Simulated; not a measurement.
## Electronic structure of SrTiO3 in real space

The calculation's input:

```
crystal:
  lattice:
    - [3.8679403894, 0.0, 0.0]
    - [0.0, 5.4700937572, 0.0]
    - [0.0, -2.7350468786, 2.8427132507]
  atoms:
    - { symbol: Sr, position: [0.0, 0.0, 0.0] }
    - { symbol: Ti, position: [0.5, 0.5, 0.0] }
    - { symbol: O, position: [0.5, 0.5, 0.5] }
    - { symbol: O, position: [0.0, 0.5, 0.0] }
    - { symbol: O, position: [0.5, 0.0, 0.5] }
basis:
  ecutwfc: 420
kpoints:
  mp_grid: { grid: [7, 5, 9] }
hamiltonian:
  xc: pbe
scf:
  occupations: { method: gaussian, width: 0.02 }
output:
  forces: true
  stress: true
  eigenvalues: true
  write_density: true
  write_potential: true
  elf: true
  volumetric_format: npy
relax:
  adjacent_minimum: "off"
  f_tol: 0.01
  max_steps: 50
  cell: { fix: [a, b, gamma], stress_tol: 0.1 }
```

Launched as:

```sh
dft run input.yaml --threads 8 --pin off --max-ram 20480MiB --backend cpu --events-out ev --progress --plain --runs-dir out
```

Below, planes, directions and counts refer to the conventional cell (a = 5.47 Å, b = 5.63 Å, c = 3.87 Å, α = 90.00°, β = 90.00°, γ = 90.00°).

The fields are those of the relaxed geometry.

Space group Cmmm; a cell that goes back to a database of computed crystals (as listed there, or changed since), not necessarily the ambient phase; computed pressure about 4 GPa in this cell; computed without spin polarisation.

These are results of an electronic-structure code, DFT PBE, scalar-relativistic, plane waves, PAW, not measurements.

Core electrons are frozen (PAW), and the valence fields are smoothed inside the atomic spheres.

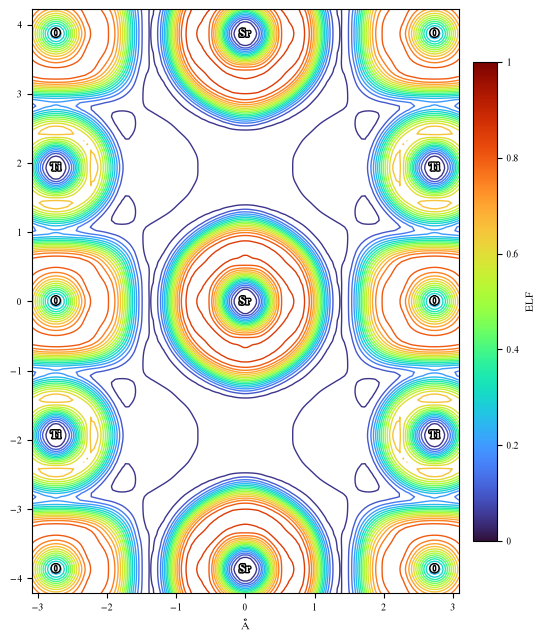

Figure 1. ELF on the (010) plane of the conventional cell.

Q: What do the fields say about this system?

A: The plane passes through Sr, Ti and O nuclei.
Ti–O (1.93 Å): the ELF peaks at about 0.85 in the valence shell of O, 0.6 Å from its nucleus, and is about 0.20 at the midpoint (no shared electron pair shows on this line).
Sr–O (2.74 Å): the ELF is about 0.05 at the midpoint; a closed-shell, largely ionic contact.
The features right at Sr and Ti lie inside the PAW spheres, where the map follows smoothed inner orbitals and isn't to be read closely.

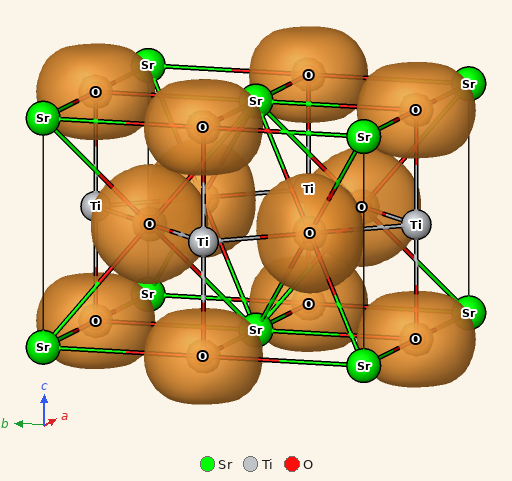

Figure 2. Isosurface of the ELF at 0.6 (orange), seen at an oblique angle. Only the valence region is drawn (cores and ρ < 0.01 e/Å³ removed). Sticks mark near contacts.

Q: Where are the electrons localised?

A: The surface consists of six regions wrapped around O (the valence shell of each), counted in one cell of 10 atoms. Any copies at cell faces, edges or corners count once.

Q: Metal or insulator at this level of theory?

A: It is gapped, with a Kohn–Sham gap of 1.9 eV on the k-point mesh, an upper bound to the gap of this method.

The PBE cell relaxation behind this (5 atoms in its input) took 10 s of wall time on 8 threads of Arm Neoverse N1, with a peak memory of 0.51 GiB. The host was shared with other jobs. The program was a development build.
